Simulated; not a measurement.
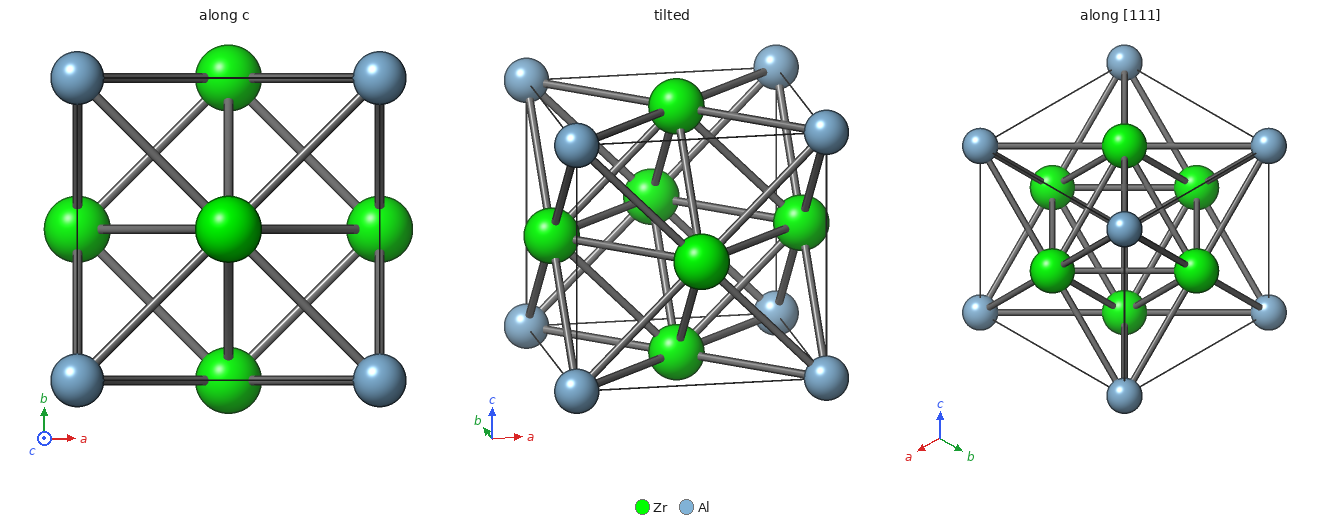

Crystal structure, ball-and-stick style, seen along the c axis, slightly off an axis and along [111]. One conventional unit cell is framed, with atoms on its boundary repeated.

What is the formula unit?

Answer. Zr₃Al. The cell holds 3 Zr, 1 Al, counting shared atoms by their share.

Identify the Bravais lattice.

Answer. Primitive cubic.

Name the space group.

Answer. Pm-3m (No. 221), with Zr on 3c and Al on 1a.

Which textbook structure type do you recognise?

Answer. Cu₃Au (L1₂) type.

Describe the bonded network.

Answer. The bonds build a three-dimensional framework.

Starting structure: a structure as deposited in the Crystallography Open Database. Earlier steps of the study may have refined or changed the cell and positions. It was run through an electronic-structure code as a DFT input.

At this level of theory the cell isn't at rest (compressed, at 51 GPa), so its distances can differ from those at equilibrium, the more so the softer the solid.

Time and hardware: the PBE single point behind this (4 atoms in its input) took 1.5 s of wall time on one thread (processor not recorded). Command: `dft run input.yaml --threads 1 --pin off --max-ram 1331MiB --backend cpu --events-out ev --progress --plain --runs-dir out`. The program was a development build.
